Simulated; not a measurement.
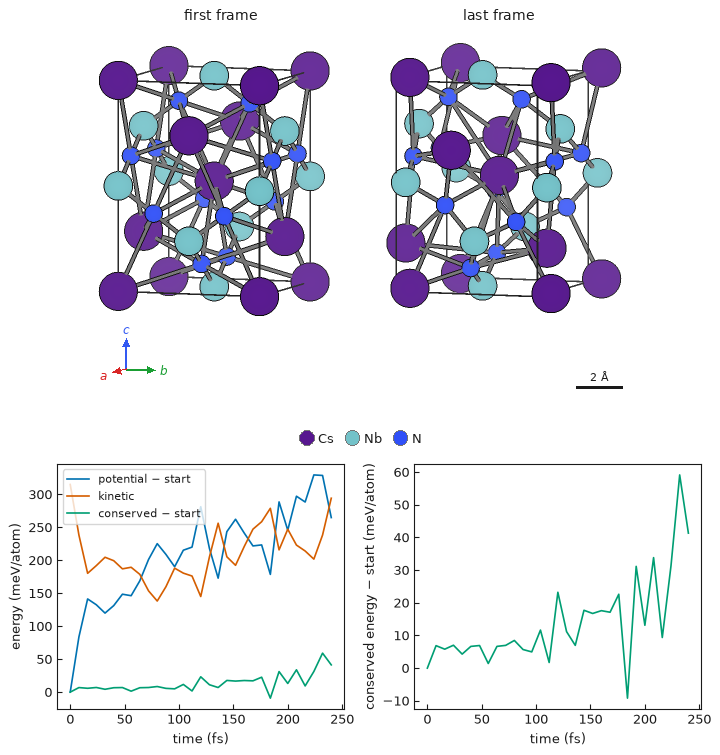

Molecular dynamics of a 16-atom cell of CsNbN2 (set up in Fd-3m), 240 fs long. Style: ball-and-stick. Shown: the simulation cell, slightly off an axis. Bonds to atoms that aren't drawn are left out.

Level of theory: DFT PBEsol, scalar-relativistic, plane waves, PAW. Settings: plane-wave cutoff 420 eV; k-point mesh 2 × 2 × 2; Fermi-Dirac smearing 0.224 eV; volume 1.1 times that of the relaxed crystal; Nosé-Hoover thermostat (NVT); set temperature 2600 K; time step 8 fs.

Question: How well is the energy conserved, and can the run be trusted?

Answer: The conserved quantity moves between −9.2 and 59 meV per atom from its start, in jumps that begin near 0 fs. That is too much for reliable dynamics. The time step of 8 fs is long for the fastest vibrations here (lightest element nitrogen). Over the second half the temperature averages 1880 K (spread ±291 K). The potential energy is still drifting at the end, so the run hasn't reached equilibrium. The potential energy in the second half lies on average 255 meV per atom above the first frame. The mean pressure there is −4.7 GPa.

The run took about 4 core-minutes on a shared host.
